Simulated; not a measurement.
# GaN: geometry relaxation

- system: GaN (P6₃mc, 4 atoms in the cell)
- method: DFT PBEsol, scalar-relativistic, plane waves, PAW, no spin polarisation

The structure derives from a Materials Project entry. Figures and captions count atoms from 1; the log counts them from 0 in places.

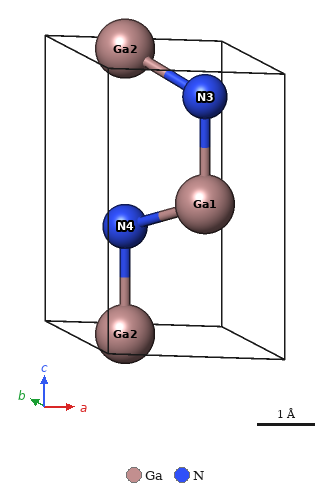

*The input geometry (ball-and-stick view of the cell of the calculation, seen slightly off an axis; atoms are numbered from 1 in the order of the input). An atom can appear more than once, as a periodic image.*

## Input file
```yaml
crystal:
  lattice:
    - [3.1889304035, 0.0, 0.0]
    - [-1.5944652018, 2.7616947404, 0.0]
    - [0.0, 0.0, 5.19235725]
  atoms:
    - { symbol: Ga, position: [0.66666667, 0.33333333, 0.49908371] }
    - { symbol: Ga, position: [0.33333333, 0.66666667, 0.99908371] }
    - { symbol: "N", position: [0.66666667, 0.33333333, 0.87591629] }
    - { symbol: "N", position: [0.33333333, 0.66666667, 0.37591629] }
basis:
  ecutwfc: 420
kpoints:
  mp_grid: { grid: [9, 9, 6] }
hamiltonian:
  xc: pbesol
scf:
  occupations: { method: gaussian, width: 0.02 }
output:
  forces: true
  stress: true
  eigenvalues: true
  write_density: true
  write_potential: true
  elf: true
  volumetric_format: npy
relax:
  adjacent_minimum: "off"
  f_tol: 0.005
  max_steps: 80
  cell: { stress_tol: 0.05 }
```

Run on 8 threads of Arm Neoverse V1, 24 GiB of memory available, shared host.

Run as:
```bash
dft run input.yaml --threads 8 --pin off --max-ram 16384MiB --backend cpu --events-out ev --progress --plain --runs-dir out
```

## Log
```
Engine: dft, aarch64-unknown-linux-gnu
Pseudopotentials: kind: paw
Pseudopotential: Ga, paw, valence charge 13, recommended cutoff 420 eV (normal), Ga.paw
Pseudopotential: N, paw, valence charge 5, recommended cutoff 420 eV (normal), N.paw
Functional definition: PBEsol
  exchange = pbesol_x
  correlation = pbesol_c
Crystal: 4 atoms, lattice volume = 45.728 Å³
Basis set: ecut = 420 eV, 917 PW (Γ), exchange–correlation on 48×48×72 points (8 copies of the dense FFT grid, shifted against one another)
Bands: 22, of which v1, the nominal top of the filled ones, is band 18 counted from 1 (17 counted from 0)
Symmetry: 12 space group operations
Space group: P63mc (ITA 186), of the structure as read, at distance tolerance 3.6e-5 Å
k-points: 48 of 486 (time reversal used)
Non-local potential: Ga, projectors of the file, l = 0: 2, l = 1: 2, l = 2: 3, l = 3: 1
Non-local potential: N, projectors of the file, l = 0: 2, l = 1: 2, l = 2: 1
PAW form: soft (Blöchl's): semilocal exchange-correlation on the pseudo side does not see the compensation charge
PAW frozen core: Ga, regenerated for the run's functional, and the local potential with it (the file was generated under x = pbe(κ = 0.804, μ = 0.2195149727645171), c = pbe(β = 0.06672455060314922))
PAW frozen core: N, regenerated for the run's functional, and the local potential with it (the file was generated under x = pbe(κ = 0.804, μ = 0.2195149727645171), c = pbe(β = 0.06672455060314922))
PAW one-centre angular grid: Ga, 590 points (default); XC on 64 Gauss nodes
PAW one-centre angular grid: N, 110 points (default); XC on 64 Gauss nodes
Initial density: superposition of atomic densities (neutral atoms: chi_scale 0, normalization atom), corrected by the library's trained network
Initial wavefunctions: pseudopotential atomic-orbital guess
Functional: x = pbesol(κ = 0.804, μ = 0.12345679012345678), c = pbesol(β = 0.046)
SCF iter   1: F=—  HF=-8245.713497 eV  |F-HF|=—  |Δ(HF+E_count)|=         —  Δρ=1.27e-2  dr2=7.15e-2  ethr=1.77e-3  ⟨swp⟩=5.3  Hψ=4351  notcnv=0
preconditioner: auto → Resta (q_TF=auto, 2.622 Å⁻¹)  ε∞=5.0  [insulator: Δε(μ)=1.749 eV  Ē_g=16.462 eV  σ=0.020 eV  W_gap=1.00  n_scr=22 (ndim 8)  ℏωp=32.9 eV  f_vac=0.009  D(μ)=0.00/eV (n_scr^D=0)  ε∞_Penn≈5.0]
SCF iter   2: F=—  HF=-8245.693356 eV  |F-HF|=—  |Δ(HF+E_count)|=   2.01e-2  Δρ=1.87e-3  dr2=1.62e-3  ethr=1.99e-4  ⟨swp⟩=2.1  Hψ=1849  notcnv=0
SCF iter   3: F=—  HF=-8245.693169 eV  |F-HF|=—  |Δ(HF+E_count)|=   1.87e-4  Δρ=8.90e-4  dr2=2.72e-4  ethr=4.51e-6  ⟨swp⟩=2.2  Hψ=1433  notcnv=0
SCF iter   4: F=—  HF=-8245.693190 eV  |F-HF|=—  |Δ(HF+E_count)|=   2.12e-5  Δρ=1.60e-4  dr2=1.32e-5  ethr=7.55e-7  ⟨swp⟩=2.0  Hψ=1920  notcnv=0
SCF iter   5: F=—  HF=-8245.693166 eV  |F-HF|=—  |Δ(HF+E_count)|=   2.41e-5  Δρ=1.07e-4  dr2=3.31e-6  ethr=3.66e-8  ⟨swp⟩=2.0  Hψ=1912  notcnv=0
SCF iter   6: F=—  HF=-8245.693168 eV  |F-HF|=—  |Δ(HF+E_count)|=   2.06e-6  Δρ=1.92e-5  dr2=1.25e-7  ethr=9.19e-9  ⟨swp⟩=2.7  Hψ=1896  notcnv=0
SCF iter   7: F=-8245.693168 eV  HF=-8245.693168 eV  |F-HF|=5.21e-9  |Δ(HF+E_count)|=   8.21e-8  Δρ=3.05e-6  dr2=4.15e-9  ethr=2.78e-10  ⟨swp⟩=7.0  Hψ=5855  notcnv=0
SCF 1 converged in 7 iterations: F = -8245.693168 eV  dr2 = 4.15e-9
  greatest PAW one-centre occupation: 0.995 electrons in one spin orbital (limit 2), on the Ga atom at site 0 (counted from 0), in its partial waves of l = 2
relax step   1: F+E_penalty+E_count = -8245.69316828 eV  Δ(F+E_penalty+E_count) = +0.000e0 eV  max|allowed force component| = 5.576e-3 eV/Å  Δτ_max = 0.0000 Å  P = -0.992 GPa  Ω = 45.728 Å³  (7 SCF iters, dr2 threshold 1.00e-7 eV, accepted)
Crystal: 4 atoms, lattice volume = 45.584 Å³
Basis set: ecut = 420 eV, 893 PW (Γ), exchange–correlation on 48×48×72 points (8 copies of the dense FFT grid, shifted against one another)
Initial density: handed on by an earlier stage of this run
Initial wavefunctions: those handed on with the density
iter 1 solved again at ethr=4.91e-7 eV; its pass at ethr=3.10e-3 eV (dr2=1.77e-4 eV) is discarded
SCF iter   1: F=—  HF=-8245.694343 eV  |F-HF|=—  |Δ(HF+E_count)|=         —  Δρ=5.99e-4  dr2=1.80e-4  ethr=4.91e-7  ⟨swp⟩=2.4  Hψ=5244  notcnv=0
preconditioner: auto → Resta (q_TF=auto, 2.623 Å⁻¹)  ε∞=5.0  [insulator: Δε(μ)=1.866 eV  Ē_g=16.507 eV  σ=0.020 eV  W_gap=1.00  n_scr=22 (ndim 8)  ℏωp=33.0 eV  f_vac=0.007  D(μ)=0.00/eV (n_scr^D=0)  ε∞_Penn≈5.0]
SCF iter   2: F=—  HF=-8245.694279 eV  |F-HF|=—  |Δ(HF+E_count)|=   6.35e-5  Δρ=1.36e-4  dr2=7.88e-6  ethr=4.91e-7  ⟨swp⟩=2.0  Hψ=1348  notcnv=0
SCF iter   3: F=—  HF=-8245.694279 eV  |F-HF|=—  |Δ(HF+E_count)|=   1.89e-7  Δρ=7.81e-5  dr2=2.31e-6  ethr=1.11e-9  ⟨swp⟩=9.0  Hψ=8361  notcnv=0
SCF iter   4: F=-8245.694279 eV  HF=-8245.694279 eV  |F-HF|=1.94e-7  |Δ(HF+E_count)|=   3.50e-7  Δρ=1.69e-5  dr2=1.14e-7  ethr=1.11e-9  ⟨swp⟩=6.0  Hψ=6877  notcnv=0
SCF 2 converged in 4 iterations: F = -8245.694279 eV  dr2 = 1.14e-7
  greatest PAW one-centre occupation: 0.995 electrons in one spin orbital (limit 2), on the Ga atom at site 1 (counted from 0), in its partial waves of l = 2
relax step   2: F+E_penalty+E_count = -8245.69427903 eV  Δ(F+E_penalty+E_count) = -1.111e-3 eV  max|allowed force component| = 3.622e-3 eV/Å  Δτ_max = 0.0004 Å  P = -0.392 GPa  Ω = 45.584 Å³  energy of the carried Pulay correction = +4.756e-4 eV  (4 SCF iters, dr2 threshold 4.00e-7 eV, accepted)
Crystal: 4 atoms, lattice volume = 45.490 Å³
iter 1 solved again at ethr=2.17e-7 eV; its pass at ethr=3.10e-3 eV (dr2=7.82e-5 eV) is discarded
SCF iter   1: F=—  HF=-8245.694743 eV  |F-HF|=—  |Δ(HF+E_count)|=         —  Δρ=3.93e-4  dr2=7.93e-5  ethr=2.17e-7  ⟨swp⟩=2.2  Hψ=5095  notcnv=0
preconditioner: auto → Resta (q_TF=auto, 2.624 Å⁻¹)  ε∞=5.0  [insulator: Δε(μ)=1.878 eV  Ē_g=16.521 eV  σ=0.020 eV  W_gap=1.00  n_scr=22 (ndim 8)  ℏωp=33.0 eV  f_vac=0.007  D(μ)=0.00/eV (n_scr^D=0)  ε∞_Penn≈5.0]
SCF iter   2: F=—  HF=-8245.694706 eV  |F-HF|=—  |Δ(HF+E_count)|=   3.69e-5  Δρ=8.74e-5  dr2=3.84e-6  ethr=2.17e-7  ⟨swp⟩=2.0  Hψ=1348  notcnv=0
SCF iter   3: F=—  HF=-8245.694706 eV  |F-HF|=—  |Δ(HF+E_count)|=   4.91e-8  Δρ=5.22e-5  dr2=1.14e-6  ethr=1.11e-9  ⟨swp⟩=9.0  Hψ=7784  notcnv=0
SCF iter   4: F=-8245.694706 eV  HF=-8245.694706 eV  |F-HF|=4.76e-9  |Δ(HF+E_count)|=   2.12e-7  Δρ=6.98e-6  dr2=1.90e-8  ethr=1.11e-9  ⟨swp⟩=8.9  Hψ=7261  notcnv=0
SCF 3 converged in 4 iterations: F = -8245.694706 eV  dr2 = 1.90e-8
relax step   3: F+E_penalty+E_count = -8245.69470630 eV  Δ(F+E_penalty+E_count) = -4.273e-4 eV  max|allowed force component| = 1.053e-3 eV/Å  Δτ_max = 0.0001 Å  P = +0.005 GPa  Ω = 45.490 Å³  energy of the carried Pulay correction = +7.876e-4 eV  (4 SCF iters, dr2 threshold 4.00e-7 eV, accepted)
Initial wavefunctions: pseudopotential atomic-orbital guess (no wavefunctions were taken with the density)
iter 1 solved again at ethr=2.09e-8 eV; its pass at ethr=3.10e-3 eV (dr2=7.51e-6 eV) is discarded
SCF iter   1: F=—  HF=-8245.694025 eV  |F-HF|=—  |Δ(HF+E_count)|=         —  Δρ=2.78e-5  dr2=6.20e-8  ethr=2.09e-8  ⟨swp⟩=3.1  Hψ=7502  notcnv=0
preconditioner: auto → Resta (q_TF=auto, 2.624 Å⁻¹)  ε∞=5.0  [insulator: Δε(μ)=1.875 eV  Ē_g=16.521 eV  σ=0.020 eV  W_gap=1.00  n_scr=22 (ndim 8)  ℏωp=33.0 eV  f_vac=0.007  D(μ)=0.00/eV (n_scr^D=0)  ε∞_Penn≈5.0]
SCF iter   2: F=—  HF=-8245.694012 eV  |F-HF|=—  |Δ(HF+E_count)|=   1.39e-5  Δρ=1.58e-5  dr2=2.86e-8  ethr=1.72e-10  ⟨swp⟩=2.0  Hψ=1920  notcnv=0
SCF iter   3: F=—  HF=-8245.694012 eV  |F-HF|=—  |Δ(HF+E_count)|=   2.83e-8  Δρ=6.31e-6  dr2=4.90e-9  ethr=7.94e-11  ⟨swp⟩=3.0  Hψ=2161  notcnv=0
SCF iter   4: F=—  HF=-8245.694012 eV  |F-HF|=—  |Δ(HF+E_count)|=   6.50e-9  Δρ=1.01e-6  dr2=3.28e-10  ethr=1.36e-11  ⟨swp⟩=2.0  Hψ=1874  notcnv=0
SCF iter   5: F=—  HF=-8245.694012 eV  |F-HF|=—  |Δ(HF+E_count)|=  1.91e-10  Δρ=4.33e-7  dr2=9.96e-11  ethr=1.00e-12  ⟨swp⟩=2.0  Hψ=1733  notcnv=0
SCF iter   6: F=-8245.694012 eV  HF=-8245.694012 eV  |F-HF|=0.00e0  |Δ(HF+E_count)|=  8.73e-11  Δρ=8.89e-8  dr2=4.74e-12  ethr=1.00e-12  ⟨swp⟩=5.0  Hψ=4637  notcnv=0
SCF 4 converged in 6 iterations: F = -8245.694012 eV  dr2 = 4.74e-12
relax step   4: F+E_penalty+E_count = -8245.69401154 eV  Δ(F+E_penalty+E_count) = +6.948e-4 eV  max|allowed force component| = 1.104e-3 eV/Å  Δτ_max = 0.0000 Å  P = -0.018 GPa  Ω = 45.490 Å³  stress off target by 2.35e-2 GPa  SCF on the basis re-selected at this cell (its energy is not comparable with the rows above)  (6 SCF iters)
```

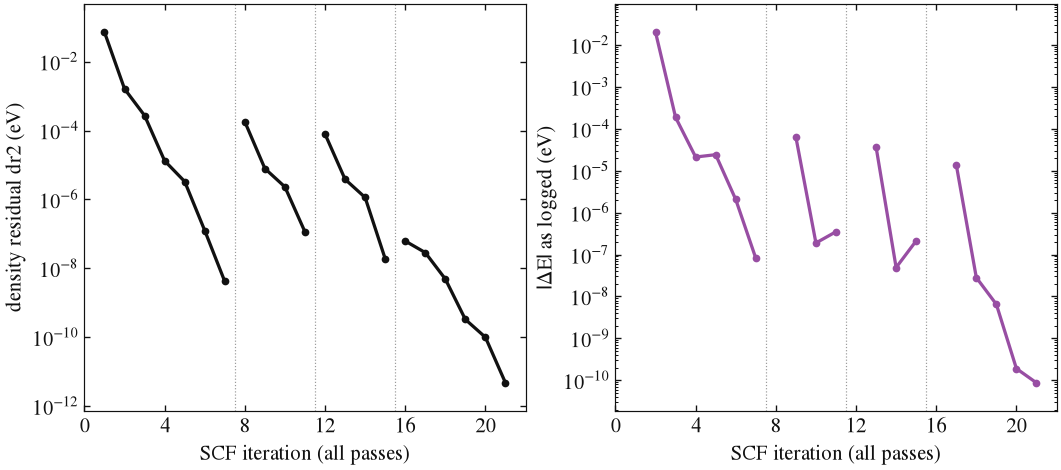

*Convergence of the self-consistent field: density residual dr2 and size of the energy change against the SCF iteration. The dotted lines part the SCF passes of the relaxation: geometry steps, rejected trials and re-solves on a re-selected basis.*

The passes take 7, 4, 4 and 6 iterations.

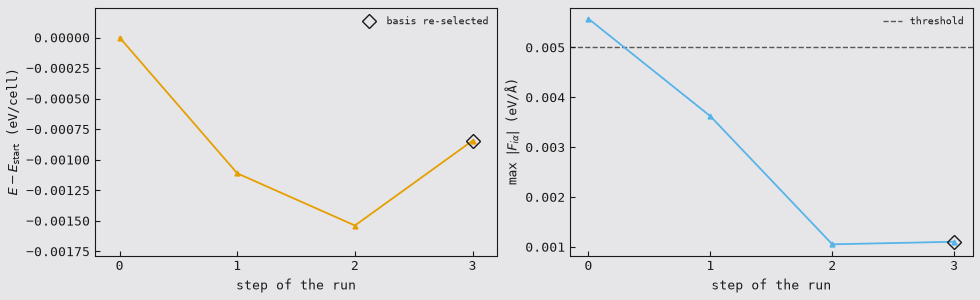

*Progress of the relaxation, step by step (the first geometry is step 0 here and step 1 in the log).*

After 2 geometry steps the energy has fallen by 1.5 meV per cell of the calculation. Largest force component: 0.0056 eV/Å at the start, 0.0011 eV/Å at the end. Pressure: −0.99 GPa at the start and −0.02 GPa at the end. No atom moves by more than 0.005 Å relative to the cell. A last SCF at the same geometry on a re-selected plane-wave basis shifts the energy by +0.7 meV per cell of the calculation.

```
basis re-selected at this cell: Δ(F+E_penalty+E_count) = +6.948e-4 eV, ΔP = -0.023 GPa vs the last step (what re-selecting the basis moved, of the pressure what is left beyond the Pulay correction that the steps carried, after the strain that the cell walked since its last selection, with what the two solves' SCF thresholds leave and, on support functions, any second-order correction that the steps lacked; it is no measure of the basis error at this ecutwfc). This SCF's stress stands 2.35e-2 GPa from its target on what of the cell is left free (relax.cell.stress_tol is 5.00e-2 GPa) and its largest allowed force component is 1.10e-3 eV/Å (relax.f_tol is 5.00e-3 eV/Å): within both
SCF converged after 6 iterations
Free energy (F): -8245.694012 eV
Harris-Foulkes:  -8245.694012 eV  (|F-HF|=0.00e0)
Internal energy: -8245.694012 eV  (E = F + TS)
E sigma→0 (E₀):  -8245.694012 eV
Fermi energy:    10.559497 eV
--- Per-component energies (eV) ---
  E_band       = -13.170655
  E_kinetic    = 493.532983
  E_local      = -3897.504202  (includes V_loc(G=0)·N_el)
  E_nonlocal   = 951.064494
  E_hartree    = 1790.960862
  E_xc         = -255.409179
  E_vxc        = -267.767381  (∫ρ·V_xc dr)
  E_paw        = -4152.066343  (= ΣΔE_a)
  E_vpaw       = -874.418292  (= ΣTr[D̂ρ^β])
  E_aug_tail   = 0.000111  (compensation charges beyond the density's cutoff)
  E_ewald      = -3178.054891
  E_core_change = 1.782153  (= ΣΔE_core)
  E_smearing   = -0.000000  (= −TS)
  E_closure    = -0.000000  (closes the sum)
  Σ components = -8245.694012   (vs F -8245.694012, Δ=0.00e0)
--- Forces (eV/Å), atoms counted from 1 ---
  atom   1  Ga    -0.00000000     0.00000000     0.00110334
  atom   2  Ga     0.00000000    -0.00000000     0.00110334
  atom   3  N     -0.00000000    -0.00000000    -0.00110379
  atom   4  N      0.00000000    -0.00000000    -0.00110379
  max |Σ_I F_I| component: 9.01e-7 eV/Å
--- Stress (GPa, compression-positive) ---
       -0.023479      -0.000000       0.000000
       -0.000000      -0.023479      -0.000000
        0.000000      -0.000000      -0.006544
  P = ⅓ Tr σ = -0.0178 GPa (-0.178 kbar)
--- Band table (eV; the first three rows and the last of 48) ---
  k-point 0: bands = ["-6.3872", "-5.4551", "-3.8621", "-3.8467", "-3.8467", "-3.7850", "-3.7850", "-3.5901", "-3.5901", "-3.4903", "-3.4903", "-2.2234", "2.4684", "8.5744", "8.5744", "9.5785", "9.6219", "9.6219", "11.4969", "13.8222", "18.7286", "19.4376"]
  k-point 1: bands = ["-6.3049", "-5.4865", "-3.8453", "-3.8453", "-3.8399", "-3.7916", "-3.7916", "-3.5808", "-3.5808", "-3.4947", "-3.4947", "-2.5131", "2.9850", "8.6407", "8.6407", "8.7587", "9.5486", "9.5486", "12.1853", "13.8773", "18.5359", "19.4693"]
  k-point 2: bands = ["-6.0857", "-5.5984", "-3.8392", "-3.8392", "-3.8079", "-3.8079", "-3.7476", "-3.5579", "-3.5579", "-3.5084", "-3.5084", "-3.0680", "4.2145", "7.3106", "8.8259", "8.8259", "9.3498", "9.3498", "13.1792", "13.9684", "18.1347", "18.5586"]
  k-point 47: bands = ["-5.2813", "-5.2813", "-3.7266", "-3.7266", "-3.7101", "-3.7101", "-3.5698", "-3.5698", "-3.5448", "-3.5448", "-1.7656", "-1.7656", "3.3898", "3.3898", "5.3492", "5.3492", "8.1230", "8.1230", "15.9625", "15.9625", "16.8237", "16.8237"]
--- Relaxed structure (3 steps of the walk, 3 accepted, 1 SCFs on fresh bases) ---
  F+E_penalty+E_count = -8245.69401154 eV   max|allowed force component| = 1.104e-3 eV/Å   (the final SCF, on the basis selected at the relaxed cell)
  cell:  # Å, volume = 45.4899 Å³
    - [3.182801755429529, 2.8812062974946945e-11, -4.120952192643607e-19]
    - [-1.5914008777397166, 2.7563871753972724, 3.599409311800446e-19]
    - [-6.709916268699377e-19, 2.893401258906064e-19, 5.185199502519441]
  atoms:
    - { symbol: Ga, position: [0.6666666666666665, 0.33333333333333326, 0.49917476324057725] }
    - { symbol: Ga, position: [0.33333333333333326, 0.6666666666666665, 0.9991747632405772] }
    - { symbol: N, position: [0.6666666666666665, 0.33333333333333326, 0.8758252367594228] }
    - { symbol: N, position: [0.33333333333333326, 0.6666666666666665, 0.37582523675942275] }
```

## Trajectory as extended XYZ (Å, eV, eV/Å), 4 frames, from step=1 to step=4
```
4
Lattice="3.1889 0.0000 0.0000 -1.5945 2.7617 0.0000 0.0000 0.0000 5.1924" Properties=species:S:1:pos:R:3:forces:R:3 step=1 energy=-8245.69317 pressure_GPa=-0.99
Ga    1.5945    0.9206    2.5914    0.0000   0.0000   0.0056
Ga    0.0000    1.8411    5.1876    0.0000   0.0000   0.0056
N     1.5945    0.9206    4.5481    0.0000   0.0000  -0.0056
N     0.0000    1.8411    1.9519    0.0000   0.0000  -0.0056
4
Lattice="3.1850 0.0000 0.0000 -1.5925 2.7583 0.0000 0.0000 0.0000 5.1889" Properties=species:S:1:pos:R:3:forces:R:3 step=2 energy=-8245.69428 pressure_GPa=-0.39
Ga    1.5925    0.9194    2.5901    0.0000   0.0000   0.0036
Ga    0.0000    1.8388    5.1845    0.0000   0.0000   0.0036
N     1.5925    0.9194    4.5447    0.0000   0.0000  -0.0036
N     0.0000    1.8388    1.9502    0.0000   0.0000  -0.0036
4
Lattice="3.1828 0.0000 0.0000 -1.5914 2.7564 0.0000 0.0000 0.0000 5.1852" Properties=species:S:1:pos:R:3:forces:R:3 step=3 energy=-8245.69471 pressure_GPa=0.01
Ga    1.5914    0.9188    2.5883    0.0000   0.0000   0.0010
Ga    0.0000    1.8376    5.1809    0.0000   0.0000   0.0010
N     1.5914    0.9188    4.5413    0.0000   0.0000  -0.0011
N     0.0000    1.8376    1.9487    0.0000   0.0000  -0.0011
4
Lattice="3.1828 0.0000 0.0000 -1.5914 2.7564 0.0000 0.0000 0.0000 5.1852" Properties=species:S:1:pos:R:3:forces:R:3 step=4 energy=-8245.69401 pressure_GPa=-0.02
Ga    1.5914    0.9188    2.5883    0.0000   0.0000   0.0011
Ga    0.0000    1.8376    5.1809    0.0000   0.0000   0.0011
N     1.5914    0.9188    4.5413    0.0000   0.0000  -0.0011
N     0.0000    1.8376    1.9487    0.0000   0.0000  -0.0011
```

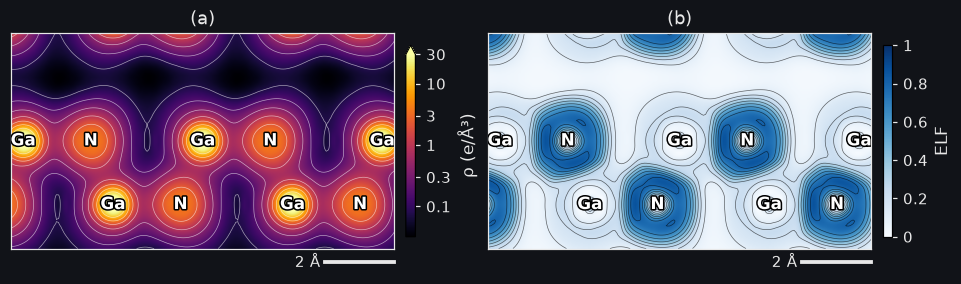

*(a) valence charge density (pseudo); (b) ELF on the (110) plane of the conventional cell.*

Ga–N (1.95 Å): ρ is about 0.75 e/Å³ halfway; the ELF is about 0.50 at the midpoint. Away from the nuclei the density in this plane falls to 0.03 e/Å³ at its lowest. The fields are those of the smooth PAW valence density.

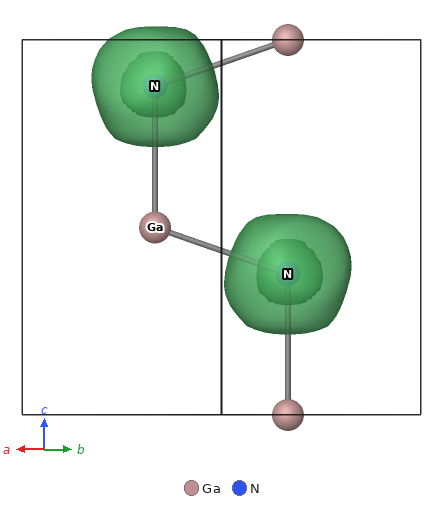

*Isosurface of the ELF at 0.7 (green), seen along [110]. Only the valence region is drawn (cores and ρ < 0.01 e/Å³ removed). Sticks mark near contacts. The outline is the cell set on symmetry axes.*

Along the contacts the grid gives the following. Ga–N (1.95 Å): the ELF is about 0.50 at the midpoint.

## Summary

```csv
quantity,value
outcome,converged
space group (tolerance 0.01 Å),P6₃mc (186)
electrons treated,36
free energy,−8245.6940 eV
Fermi energy,10.559 eV
gap on the k-point mesh,1.88 eV
pressure,−0.02 GPa
final volume,45.49 Å³
largest force (length of the vector) at the end,0.001 eV/Å
final cell,"a = 3.183 Å, b = 3.183 Å, c = 5.185 Å, α = 90.00°, β = 90.00°, γ = 120.00°"
wall time,4.3 s (CPU time 29 s)
peak memory,0.47 GiB
```
